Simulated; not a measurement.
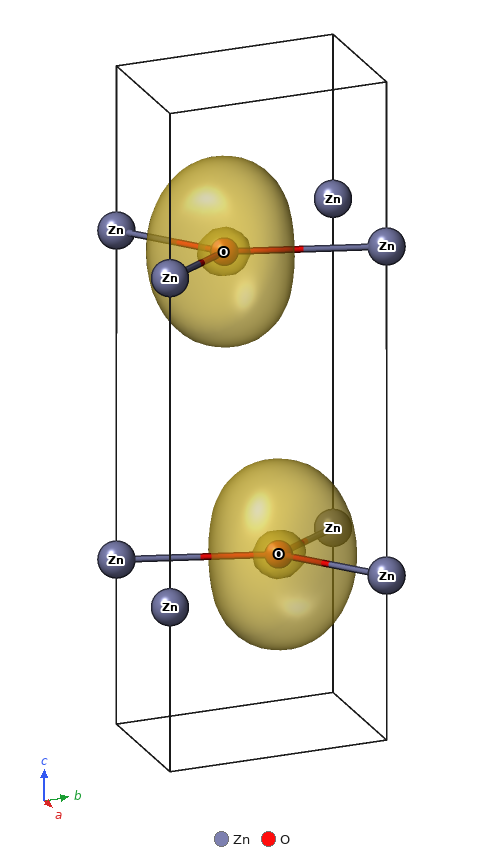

ZnO. Isosurface of the electron localisation function at 0.6 (yellow), seen slightly off an axis. Only the valence region is drawn (cores and ρ < 0.01 e/Å³ removed). Sticks mark near contacts.

Space group P6₃/mmc; a structure generated by program, which may or may not match a known phase.

Theory: DFT PBE, scalar-relativistic, plane waves, PAW.

Core electrons are frozen (PAW), and the valence fields are smoothed inside the atomic spheres.

Input

```
crystal:
  lattice:
    - [3.277767492, -2.9e-09, 0.0]
    - [-1.6388837435, 2.8386299173, 0.0]
    - [0.0, 0.0, 7.6528274211]
  atoms:
    - { symbol: Zn, position: [0.0, 0.0, 0.75] }
    - { symbol: Zn, position: [0.0, 0.0, 0.25] }
    - { symbol: O, position: [0.3333333333, 0.6666666667, 0.25] }
    - { symbol: O, position: [0.6666666667, 0.3333333333, 0.75] }
basis:
  ecutwfc: 420
kpoints:
  mp_grid: { grid: [12, 12, 4] }
  band_path:
    path:
      - [[0.0, 0.0, 0.0], [0.5, 0.0, 0.0], [0.33333333, 0.33333333, 0.0], [0.0, 0.0, 0.0], [0.0, 0.0, 0.5], [0.5, 0.0, 0.5], [0.33333333, 0.33333333, 0.5], [0.0, 0.0, 0.5]]
      - [[0.5, 0.0, 0.5], [0.5, 0.0, 0.0]]
      - [[0.33333333, 0.33333333, 0.5], [0.33333333, 0.33333333, 0.0]]
    npoints: 14
hamiltonian:
  xc: pbe
scf:
  occupations: { method: gaussian, width: 0.02 }
  n_extra_bands: 10
output:
  forces: true
  stress: true
  eigenvalues: true
  populations: true
  dos: { projected: true, de: 0.02, nscf_kmesh: { grid: [18, 18, 6] } }
  bader: true
  write_density: true
  write_potential: true
  elf: true
  volumetric_format: npy
```

Launched as:

```sh
dft run input.yaml --threads 1 --pin off --max-ram 2560MiB --backend cpu --events-out ev --progress --plain --runs-dir out
```

Below, planes, directions and counts refer to the conventional cell (a = 3.28 Å, b = 3.28 Å, c = 7.65 Å, α = 90.00°, β = 90.00°, γ = 120.00°).

Question: Where are the electrons localised?

Answer: The ELF exceeds this value in two regions wrapped around O (the valence shell of each), counted in one cell of 4 atoms. Any copies at cell faces, edges or corners count once. Along the contacts the grid gives the following. Zn–O (1.89 Å): the ELF peaks at about 0.85 in the valence shell of O, 0.6 Å from its nucleus, and is about 0.30 at the midpoint: no shared electron pair shows on this line.

Question: How much charge does the calculation move between the atoms?

Answer: Electrons move from Zn towards O. Bader charges: Zn +1.20 and O −1.20 e.

A run of the PBE single point behind this (4 atoms in its input) took 2.4 min (wall time) on one thread of Intel Xeon at 2.5 GHz (Skylake/Cascade Lake), with a peak memory of 0.45 GiB. The host was shared with other jobs. The program was a development build.
